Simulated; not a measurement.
# WN₂: single-point calculation

- system: WN₂ (3 atoms in the cell)
- method: DFT, PBE, plane waves, PAW

The structure derives from a Materials Project entry.

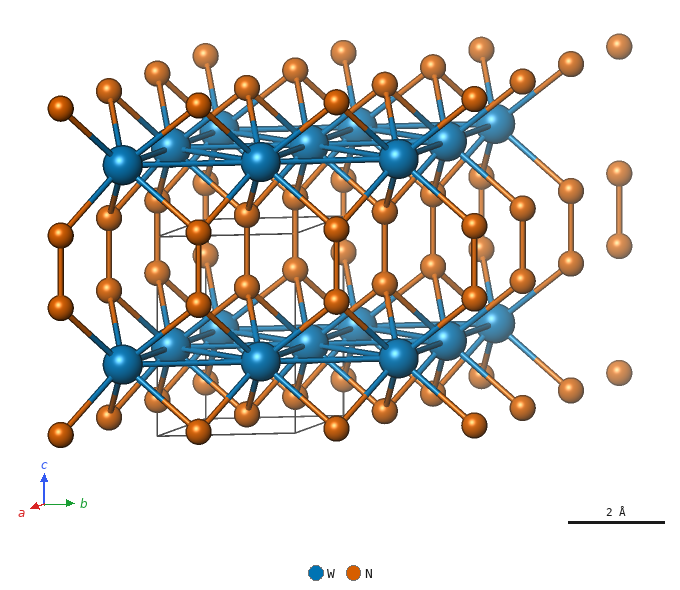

Fig. 1: The input geometry (ball-and-stick view of the cell of the calculation, repeated 3 × 3 × 2, seen slightly off an axis). Near neighbours in the crystal (not all of them lie inside the picture): W has 6 N at 2.15 Å and 6 W at 2.92 Å; N has 1 N at 1.52 Å and 3 W at 2.15 Å.

## The input
```yaml
crystal:
  lattice:
    - [2.9164117219, 0.0, 0.0]
    - [-1.4582058609, 2.525686639, 0.0]
    - [0.0, 0.0, 4.1936918848]
  atoms:
    - { symbol: W, position: [0.6666666667, 0.3333333333, 0.5] }
    - { symbol: "N", position: [1.0, 0.0, 0.81824904] }
    - { symbol: "N", position: [1.0, 0.0, 0.18175096] }
basis:
  ecutwfc: 420
  ENCUT: 0.3
kpoints:
  mp_grid: { grid: [12, 12, 8] }
hamiltonian:
  xc: pbe
scf:
  occupations: { method: gaussian, width: 0.05 }
  max_iter: 50
output:
  forces: true
  eigenvalues: true
  stress: true
```

Machine: 1 thread of Intel Xeon (Granite Rapids), 32 GiB of memory available, shared host.

Launched with:
```bash
dft run input.yaml --threads 1 --pin off --max-ram 2560MiB --backend cpu --events-out ev --progress --plain --runs-dir out
```

## What the program printed
```
Error: YAML parse error: error: line 12 column 3: unknown field `ENCUT`, expected one of ecutwfc, ecutrho_ratio, smooth_cutoff_half_width, xc_grid, low_memory, fft_grid_basis, precision, gaussian, splines
  --> <input>:12:3
   |
10 | basis:
11 |   ecutwfc: 420
12 |   ENCUT: 0.3
   |   ^ unknown field `ENCUT`, expected one of ecutwfc, ecutrho_ratio, smooth_cutoff_half_width, xc_grid, low_memory, fft_grid_basis, precision, gaussian, splines
13 | kpoints:
14 |   mp_grid: { grid: [12, 12, 8] }
   |
```

## Outcome

- outcome: refused by the program
- space group (tolerance 0.01 Å): P-6m2 (187)

## Diagnosis

The input was spoiled on purpose: a keyword of another program (`basis.ENCUT`). The program refused the input: “YAML parse error: error: line 12 column 3: unknown field `ENCUT`, expected one of ecutwfc, ecutrho_ratio, smooth_cutoff_half_width, xc_grid, low_memory, fft_grid_basis, precision, gaussian, splines --> <input>:12:3 | 10 | basis: 11 | ecutwfc: 420 12 | ENCUT: 0.3 | ^ unknown field `ENCUT`, expected one of ecutwfc, …”

Timing: the run behind this (3 atoms in its input) lasted 0.02 s of wall time on one thread of Intel Xeon 6975P-C (Granite Rapids). The machine was shared with other jobs. The program was a development build.
